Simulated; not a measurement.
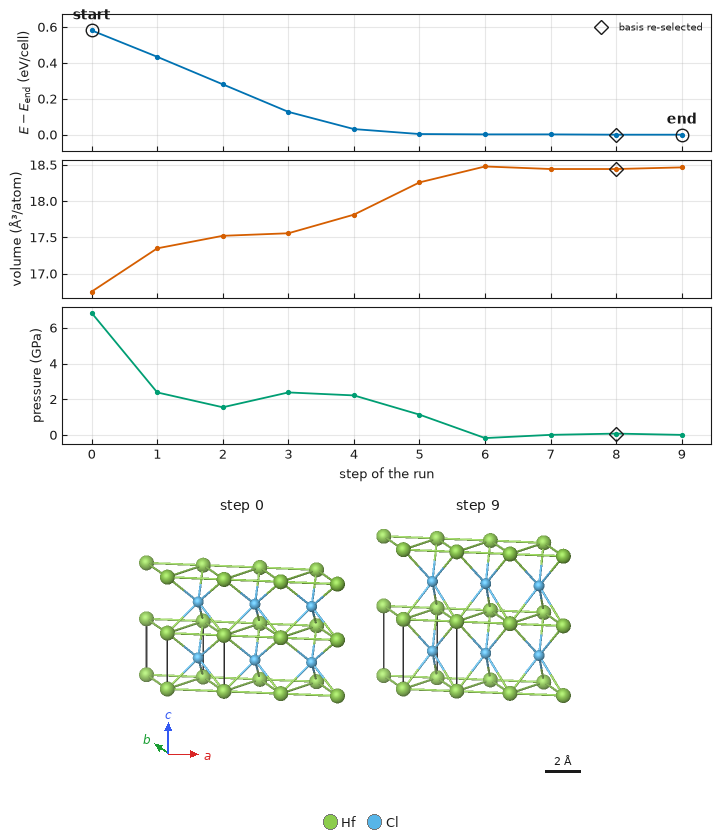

First and last geometry of a relaxation of a crystal of HfCl (a generated structure, set up in P-6m2), with the history of the run. Style: ball-and-stick. Shown: the cell of the calculation, repeated 3 × 1 × 2 with one cell outlined, slightly off an axis.

Case: S → Cl on all its sites, cell and atoms relaxed.

These are results of DFT r2SCAN, scalar-relativistic, plane waves, PAW, not measurements.

Input file:
```yaml
crystal:
  lattice:
    - [3.3689291748, 0.0, 0.0]
    - [-1.6844645874, 2.9175782489, 0.0]
    - [0.0, 0.0, 3.4089207753]
  atoms:
    - { symbol: Hf, position: [0.0, 0.0, 0.0] }
    - { symbol: Cl, position: [0.6666666667, 0.3333333333, 0.5] }
basis:
  ecutwfc: 500
kpoints:
  mp_grid: { grid: [15, 15, 12] }
hamiltonian:
  xc: r2scan
scf:
  occupations: { method: gaussian, width: 0.1 }
output:
  forces: true
  stress: true
  eigenvalues: true
relax:
  adjacent_minimum: "off"
  f_tol: 0.01
  max_steps: 60
  cell: { stress_tol: 0.1 }
```

Did the run converge, and what did it change?

Answer. The run was cut off at its time limit before it had confirmed the relaxation, so the last structure need not be the relaxed one. Over 8 accepted moves (9 points after the start) the energy falls by 0.581 eV per cell of the calculation. All forces vanish by symmetry, so only the cell relaxes. The pressure goes from 6.83 to 0.00 GPa. The SCF was repeated once at an unchanged geometry on a basis and grid sized afresh for the cell, which shifted the energy by 1.7 meV per cell of the calculation at most. The atoms keep their places relative to the cell (all moves are under 0.005 Å). The drawn cell changes as follows: a = b 3.369 → 3.169 Å (−5.9 %), c 3.409 → 4.246 Å (+24.6 %); the volume changes by +10.2 %. Near-neighbour distances that change, for instance: Hf1–Hf1 3.409 → 4.246 Å, Hf1–Cl2 2.586 → 2.803 Å, Hf1–Hf1 (another image) 3.369 → 3.169 Å. Among the angles between lasting bonds that change: Hf1–Cl2–Hf1 82.5° → 98.5°, Hf1–Cl2–Hf1 81.3° → 68.9°, Hf1–Cl2–Hf1 135.8° → 141.9°. The space group stays P-6m2 (No. 187).

Run time: the r2SCAN cell relaxation behind this (2 atoms in its input) was stopped at its time limit after 11 min of wall time on one thread (processor not recorded). The program was a development build.
